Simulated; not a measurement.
System: Bi₂S₂O, space group P4/nmm, 10 atoms in the cell.

```cif
data_structure
_symmetry_space_group_name_H-M 'P4/nmm:1'
_symmetry_Int_Tables_number 129
_cell_length_a 3.9541
_cell_length_b 3.9541
_cell_length_c 14.0506
_cell_angle_alpha 90.000
_cell_angle_beta 90.000
_cell_angle_gamma 90.000
_cell_volume 219.68
loop_
_atom_site_label
_atom_site_type_symbol
_atom_site_symmetry_multiplicity
_atom_site_Wyckoff_symbol
_atom_site_fract_x
_atom_site_fract_y
_atom_site_fract_z
_atom_site_occupancy
Bi1 Bi 2 c 0.00000 0.50000 0.41091 1
Bi2 Bi 2 c 0.50000 0.00000 0.13350 1
S1 S 2 c 0.50000 0.00000 0.31251 1
S2 S 2 c 0.00000 0.50000 0.10569 1
O1 O 2 b 0.50000 0.50000 0.50000 1
```

Method: LDA, built-in PAW, no spin polarisation, no spin-orbit coupling, 7×7×2 k mesh, 420 eV cutoff, Fermi-Dirac smearing of 0.05 eV.

What does the calculation give for the electronic structure? The path is Γ–X–M–Γ–Z–R–A–Z|X–R|M–A.

The material is gapped. The gap along this path is 0.90 eV and direct: both edges lie between Γ and X. At R the lowest conduction band lies only 0.01 eV higher. At X the top valence band lies only 0.01 eV lower. The top valence band spans 1.2 eV and the lowest conduction band 2.1 eV. The direct gaps are 2.17 eV at Z, 2.08 eV at Γ and 3.97 eV at M.

Spin-orbit coupling is left out, which matters for Bi. The PAW data sets were made with another functional. The cell is at −3 GPa in this functional. The cell comes from a database of computed structures, and whether it is the stable form of this composition wasn't checked.

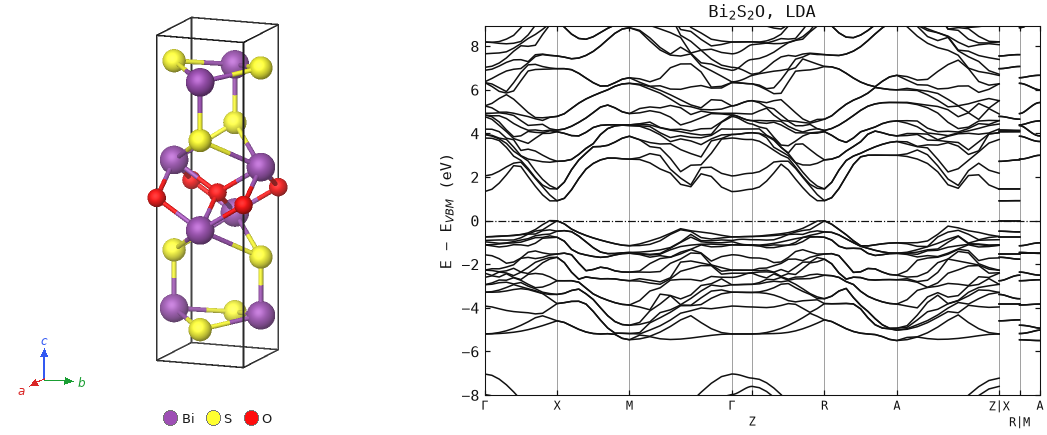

Band structure, beside the structure. Energies are counted from the top of the valence band.

Cost: the LDA band structure behind this (10 atoms in its input) took 24 s on 4 threads of Arm Neoverse V2, with a peak memory of 1.1 GiB. Command: `dft run input.yaml --threads 4 --pin off --max-ram 11264MiB --backend cpu --events-out ev --progress --plain --runs-dir out`. The host was shared with other jobs. The program was a development build.
